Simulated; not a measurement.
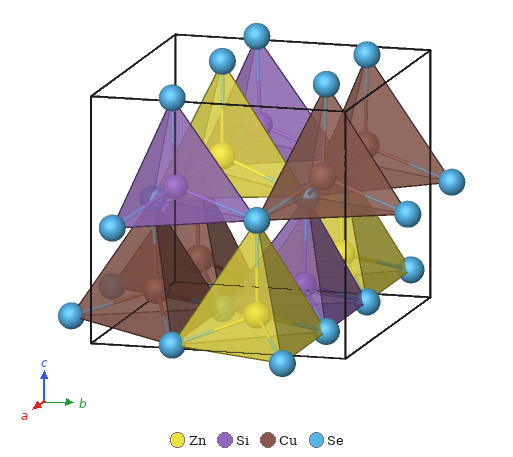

An orthographic polyhedral view of the structure, slightly off an axis. The wireframe shows the conventional unit cell. Some atoms of the next cells are drawn as well.

ZnCu2SiSe4, space group Pmn2_1 (No. 31), a = 7.741 Å, b = 6.771 Å, c = 6.450 Å, α = 90.00°, β = 90.00°, γ = 90.00°. It goes back to a structure listed in the Materials Project. Earlier steps of the study may have refined or changed the cell and positions. A calculation with the program used it as input.

This one geometry was computed with an electronic-structure code (DFT, plane waves, PAW) at five levels of theory: PBE0, PBE, PBE with spin-orbit coupling, r2SCAN and HSE06. It was relaxed beforehand with r2SCAN.

Question: Which level gives the highest pressure at this volume, and what does that say about its equilibrium volume?

Answer: Highest: PBE (2.3 GPa) and PBE with spin-orbit coupling (2.3 GPa), which points to the largest equilibrium volume. Lowest, with the smallest volume: r2SCAN (0.0 GPa). Levels within 0.5 GPa of each other can't be told apart.

Question: How does the band gap change with the level of theory?

Answer: PBE with spin-orbit coupling: a gap of 0.50 eV, direct; PBE: a gap of 0.52 eV, direct; r2SCAN: a gap of 0.92 eV, direct; HSE06: a gap of 1.70 eV, direct; PBE0: a gap of 2.38 eV, direct.

Question: Collect the results in a table.

Answer:
| level | cutoff (eV) | k-mesh of the run's cell | gap (eV) | pressure (GPa) |
| --- | --- | --- | --- | --- |
| PBE0 | 420 | 2×2×2 | 2.38 | 0.9 |
| PBE | 420 | 4×4×4 | 0.52 | 2.3 |
| PBE with spin-orbit coupling | 420 | 4×4×4 | 0.50 | 2.3 |
| r2SCAN | 500 | 4×4×4 | 0.92 | 0.0 |
| HSE06 | 420 | 2×2×2 | 1.70 | 1.0 |

Gaps are taken on the k-mesh, the band path or extra points of each run.

Timing: 5 timed runs behind this (inputs of 16 atoms) took 25 s to 2.1 min of wall time each (median 39 s), on one NVIDIA H100 GPU, with 2 threads of AMD EPYC 7R13 (Zen 3). For example: r2SCAN single point, 25 s; PBE band structure, 39 s; HSE06 single point, 2.1 min; PBE0 single point, 2.1 min. Each time covers all that its run computed. The hosts were shared, so the times are rough. The program was a development build.
